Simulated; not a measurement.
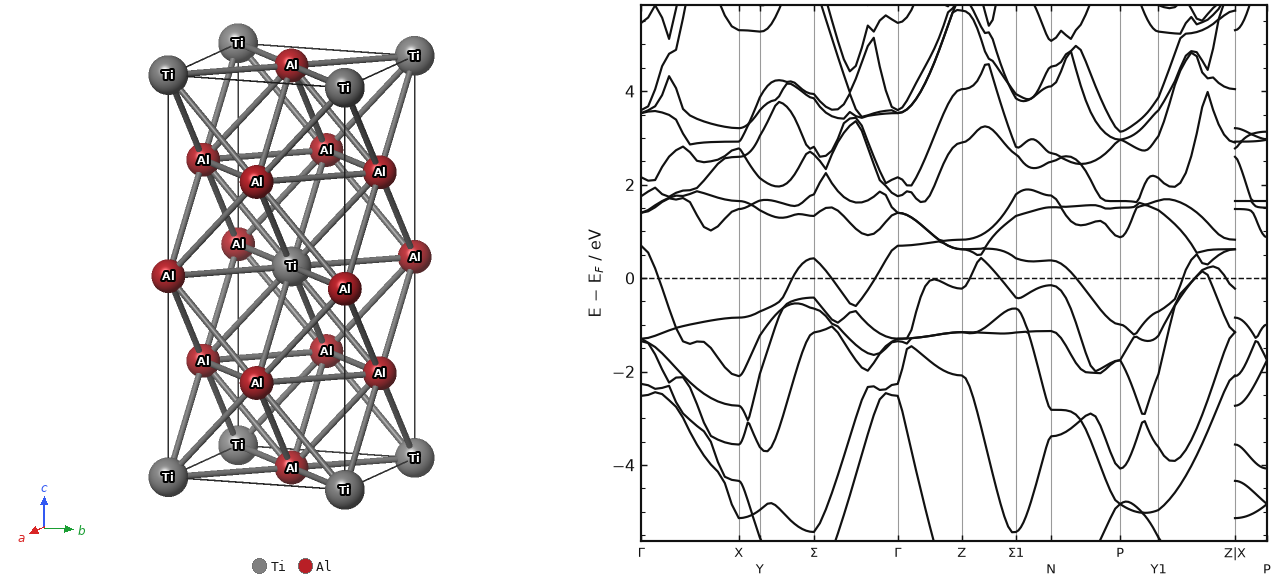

Band structure, beside the structure. Energies are counted from the Fermi level.

Calculation on TiAl3, space group I4/mmm, 4 atoms in the primitive cell; a = 3.975 Å, c = 8.561 Å (tetragonal axes).

PBE, built-in PAW, no spin polarisation, no spin-orbit coupling, 8×8×8 k mesh, 420 eV cutoff, Fermi-Dirac smearing of 0.05 eV.

### Does this material conduct, going by its bands?

A metal: 3 bands cross the Fermi level along this path.

### Which levels at P lie nearest to the Fermi level?

At P the nearest levels lie 0.99 eV below and 0.87 eV above the Fermi level.

The k mesh is thin for a metal, so its Fermi level is uncertain. The cell is under a strain of +4 % (biaxial). The cell is at −6 GPa in this functional. The cell comes from a database of computed structures, and whether it is the stable form of this composition wasn't checked. In reduced coordinates of the cell that was run, X is (0, 0, 0.5), Y is (−0.108, 0.108, 0.5), Σ is (−0.304, 0.304, 0.304), Z is (0.5, 0.5, −0.5), Σ1 is (0.304, 0.696, −0.304), N is (0, 0.5, 0), P is (0.25, 0.25, 0.25) and Y1 is (0.5, 0.5, −0.108).

Cost: a run of the PBE band structure behind this (4 atoms in its input) took 3 s (wall time) on 2 threads of Intel Xeon Platinum 8488C (Sapphire Rapids), with a peak memory of 0.46 GiB. The command was `dft run input.yaml --threads 2 --pin off --max-ram 5632MiB --backend cpu --events-out ev --progress --plain --runs-dir out`. The host was shared, and the program was a development build.
